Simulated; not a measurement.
Input file:

```
crystal:
  lattice:
    - [3.248839122, 0.0, 0.0]
    - [-1.624419561, 2.8135772124, 0.0]
    - [0.0, 0.0, 6.3542790981]
  atoms:
    - { symbol: Mo, position: [0.0, 0.0, 0.5] }
    - { symbol: S, position: [0.6666666667, 0.3333333333, 0.74468068] }
    - { symbol: S, position: [0.3333333333, 0.6666666667, 0.25531932] }
hamiltonian:
  xc: rpbe
  pseudopotentials: { kind: paw }
  dispersion: d3bj
kpoints:
  mp_grid: { grid: [9, 9, 4] }
scf:
  occupations: { method: fermi_dirac, width: 0.05 }
output:
  forces: true
  stress: true
  eigenvalues: true
  write_density: true
  write_potential: true
  elf: true
  volumetric_format: npy
```

Command:

```sh
dft run input.yaml --threads 2 --pin off --max-ram 5120MiB --backend cpu --events-out ev --progress --plain --runs-dir out
```

Below, planes, directions and counts refer to the conventional cell (a = 3.25 Å, b = 3.25 Å, c = 6.35 Å, α = 90.00°, β = 90.00°, γ = 120.00°).

Space group P-3m1; a cell that goes back to a database of computed crystals (as listed there, or changed since), not necessarily the ambient phase; not relaxed (largest force 0.5 eV/Å); computed pressure about −16 GPa in this cell.

Theory: Kohn-Sham DFT of a periodic cell, RPBE with D3(BJ), built-in PAW.

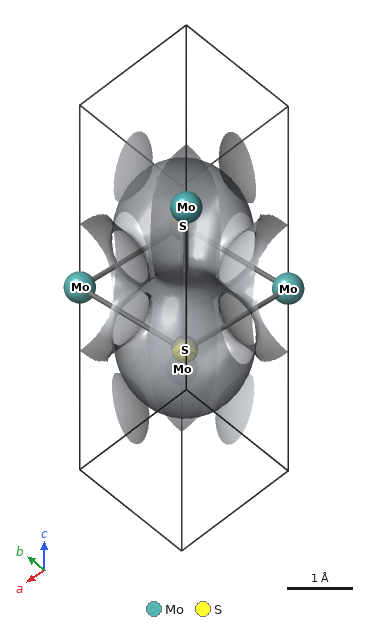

MoS2. Isosurface of the valence charge density (pseudo) at 0.4 e/Å³ (grey), seen at an oblique angle. Sticks mark near contacts.

In a PAW calculation such maps are meaningful between the atoms, not at the nuclei.

Q: Which contacts does the surface bridge?

A: At this value the density is joined into sheets; it holds about 75 % of the electrons treated as valence (semicore included). It bridges the shortest Mo–S (2.44 Å) contacts, where the density stays above the isovalue. On the grid the lowest density along these lines, outside the cores, is 0.54 e/Å³ (Mo–S, 2.44 Å).

Q: Does the calculation give a band gap?

A: It has no gap at the Fermi level in this calculation; for some compounds with open d or f shells that is a failure of the functional, or of the magnetic order tried, and not a property.

Time and hardware: the RPBE+D3(BJ) single point behind this (3 atoms in its input) needed 2.9 s of wall time on 2 threads of Arm Neoverse N1, with a peak memory of 0.34 GiB. The host was shared, so the time is rough. The program was a development build.
